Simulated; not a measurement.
Consider this structure.

```xyz
3
Lattice="3.6410 0.0000 0.0000 -1.8205 3.1532 0.0000 0.0000 0.0000 5.9270" Properties=species:S:1:pos:R:3 pbc="T T T"
Mg    0.0000    0.0000    0.0000
Cl   -0.0306    2.1324    1.3501
Cl    1.8205    1.0511    4.5638
```

Question: What crystal do these data define?

Answer: Chemical formula MgCl₂. No point symmetry survives, so the space group is P1. It is a distorted form of a primitive hexagonal structure, space group P-3m1 (No. 164) within 0.25 Å: cadmium iodide (CdI₂, 1T) type. With Z = 1, the cell contains 1 Mg, 2 Cl. Mg bonds to six Cl in an octahedral arrangement at 2.46 to 2.52 Å. Cl bonds to three Mg in a trigonal pyramidal arrangement at 2.46 to 2.52 Å. The bonds build MgCl2 layers parallel to (001).

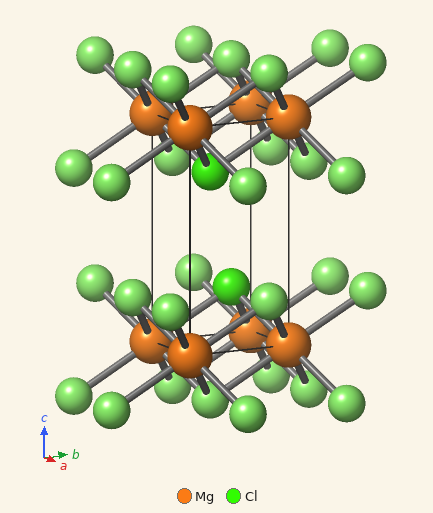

Crystal structure, ball-and-stick style, seen slightly off an axis. The parallelepiped is the unit cell. Atoms outside the box are added where they are bonded to one inside, in fainter colours.

The structure was taken from a structure as deposited in the Crystallography Open Database. The cell was then strained or its atoms displaced on purpose. It went into a calculation with the program.

Time and hardware: the PBEsol single point behind this (3 atoms in its input) took 35 s on one thread (processor not recorded). Launch command: `dft run input.yaml --threads 1 --pin off --max-ram 1331MiB --backend cpu --events-out ev --progress --plain --runs-dir out`. The program was a development build.
